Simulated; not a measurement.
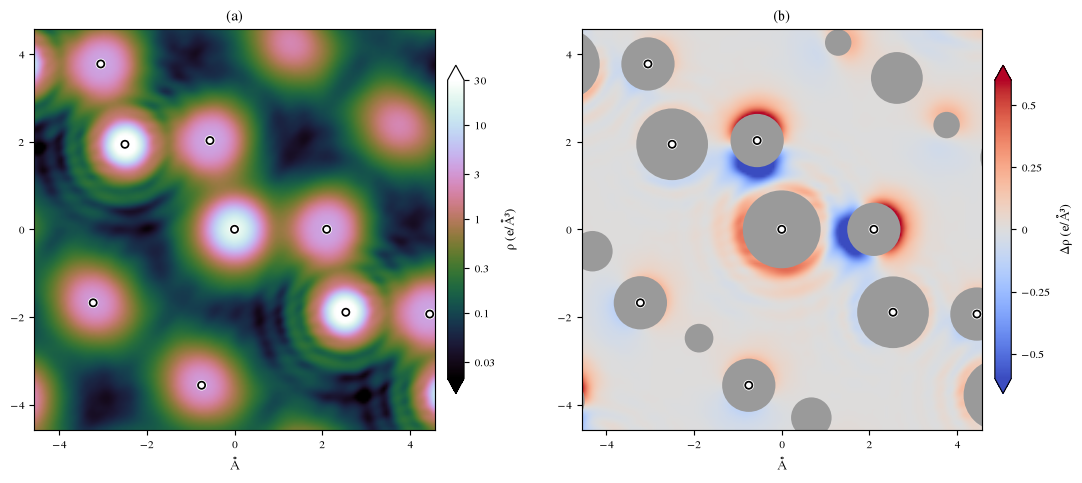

A point defect in AlGaN2, in a 48-site supercell (relaxed): (a) valence pseudo-density and (b) its difference from the perfect crystal, on a plane through the defect site (centre) and two of its neighbours; periodic copies of the defect may show near the edges. Circles mark nuclei; grey discs cover the cores in (b).

Host space group P3m1; k mesh 2×2×2, Gaussian smearing of 0.05 eV; spin-polarised. The host cell comes from a database of computed structures, not from a measurement. Periodic copies of the defect are only 7.5 Å apart, so its states may overlap. The defect started at one place with small seeded moments; other sites and spin states weren't tried.

Computed with DFT PBE, scalar-relativistic, plane waves, PAW.

**Which defect is it: Sb on a gallium site, a nitrogen vacancy or an aluminium vacancy?**

Sb on a gallium site: the site holds an atom whose density differs from that of its host twins. Counted by group (filled d shells left out), the cell holds 2 valence electrons more than the perfect one, and no moment.

Cost: 3 timed runs behind this (inputs of 48 atoms) needed 21 s to 7.8 min of wall time each, on 4 threads of Arm Neoverse N1. Launch command: `dft run input.yaml --threads 4 --pin off --max-ram 10240MiB --backend cpu --events-out ev --progress --plain --runs-dir out`. The machines were shared, so the times are rough. The program was a development build.
